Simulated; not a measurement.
Input file:

```
crystal:
  lattice:
    - [0.0, 0.0, 7.134852261]
    - [1.232369048, 6.4035774147, 3.5674261305]
    - [-6.1618452403, 2.1345258048, 3.5674261305]
  atoms:
    - { symbol: "N", position: [0.0, 0.1666666667, 0.8333333333] }
    - { symbol: C, position: [0.5, 0.3333333333, 0.6666666667] }
    - { symbol: C, position: [0.25, 0.5833333333, 0.9166666667] }
    - { symbol: C, position: [0.75, 0.5833333333, 0.9166666667] }
    - { symbol: C, position: [0.875, 0.2083333333, 0.0416666667] }
    - { symbol: C, position: [0.375, 0.2083333333, 0.0416666667] }
    - { symbol: C, position: [0.125, 0.4583333333, 0.2916666667] }
    - { symbol: C, position: [0.625, 0.4583333333, 0.2916666667] }
    - { symbol: C, position: [0.875, 0.7083333333, 0.5416666667] }
    - { symbol: C, position: [0.375, 0.7083333333, 0.5416666667] }
    - { symbol: C, position: [0.125, 0.9583333333, 0.7916666667] }
    - { symbol: C, position: [0.625, 0.9583333333, 0.7916666667] }
    - { symbol: C, position: [0.0, 0.8333333333, 0.1666666667] }
    - { symbol: C, position: [0.5, 0.8333333333, 0.1666666667] }
    - { symbol: C, position: [0.25, 0.0833333333, 0.4166666667] }
    - { symbol: C, position: [0.75, 0.0833333333, 0.4166666667] }
    - { symbol: C, position: [0.125, 0.2916666667, 0.4583333333] }
    - { symbol: C, position: [0.625, 0.2916666667, 0.4583333333] }
    - { symbol: C, position: [0.375, 0.5416666667, 0.7083333333] }
    - { symbol: C, position: [0.875, 0.5416666667, 0.7083333333] }
    - { symbol: C, position: [0.5, 0.1666666667, 0.8333333333] }
    - { symbol: C, position: [0.25, 0.4166666667, 0.0833333333] }
    - { symbol: C, position: [0.75, 0.4166666667, 0.0833333333] }
    - { symbol: C, position: [0.0, 0.6666666667, 0.3333333333] }
    - { symbol: C, position: [0.5, 0.6666666667, 0.3333333333] }
    - { symbol: C, position: [0.25, 0.9166666667, 0.5833333333] }
    - { symbol: C, position: [0.75, 0.9166666667, 0.5833333333] }
    - { symbol: C, position: [0.125, 0.7916666667, 0.9583333333] }
    - { symbol: C, position: [0.625, 0.7916666667, 0.9583333333] }
    - { symbol: C, position: [0.375, 0.0416666667, 0.2083333333] }
    - { symbol: C, position: [0.875, 0.0416666667, 0.2083333333] }
basis:
  ecutwfc: 420
  xc_grid: 2
kpoints:
  mp_grid: { grid: [4, 4, 4], shift: [0.0, 0.0, 0.0] }
hamiltonian:
  xc: pbe
  dispersion: d3bj
scf:
  occupations: { method: gaussian, width: 0.1 }
output:
  forces: true
  stress: false
  eigenvalues: true
  write_density: true
  write_potential: true
  elf: true
  volumetric_format: npy
relax:
  adjacent_minimum: "off"
  f_tol: 0.02
  max_steps: 60
```

Command:

```sh
dft run input.yaml --threads 4 --pin off --max-ram 8192MiB --backend cpu --events-out ev --progress --plain --runs-dir out
```

The fields are those of the run's last geometry, not of the input's.

Computed without spin polarisation.

Computed with DFT PBE+D3(BJ), scalar-relativistic, plane waves, PAW.

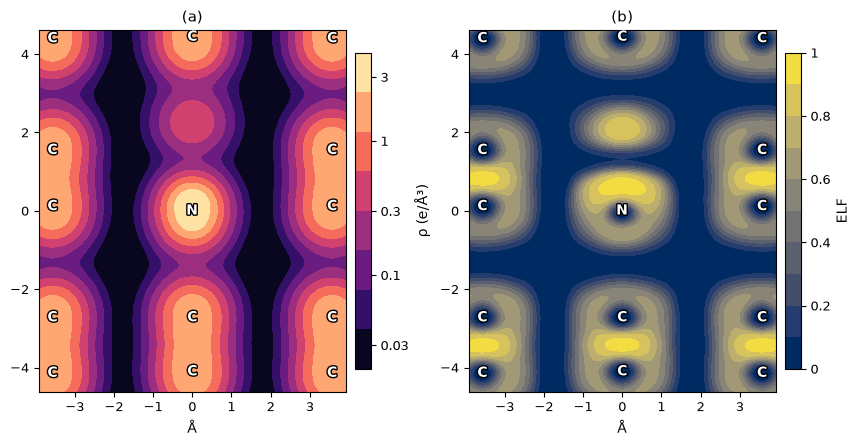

C₃₀N (cell with a defect). (a) valence charge density (pseudo); (b) electron localisation function on the (011) plane of the calculation cell.

Q: What do the fields say about this system?

A:
- The section cuts through N and C sites.
- C–C (1.38 Å): the density is about 2.2 e/Å³ at the midpoint; the ELF peaks at about 0.95 between the atoms.
- C–C (1.43 Å): the density is about 2 e/Å³ at the midpoint; the ELF peaks at about 0.95 between the atoms.
- Between the atoms the lowest density in this plane is 0.01 e/Å³.

Run time: a run of the PBE+D3(BJ) relaxation behind this (31 atoms in its input) took 45 s on 4 threads of AMD EPYC 9R45 (Zen 5), with a peak memory of 1.1 GiB. The host was shared, so the time is rough. The program was a development build.
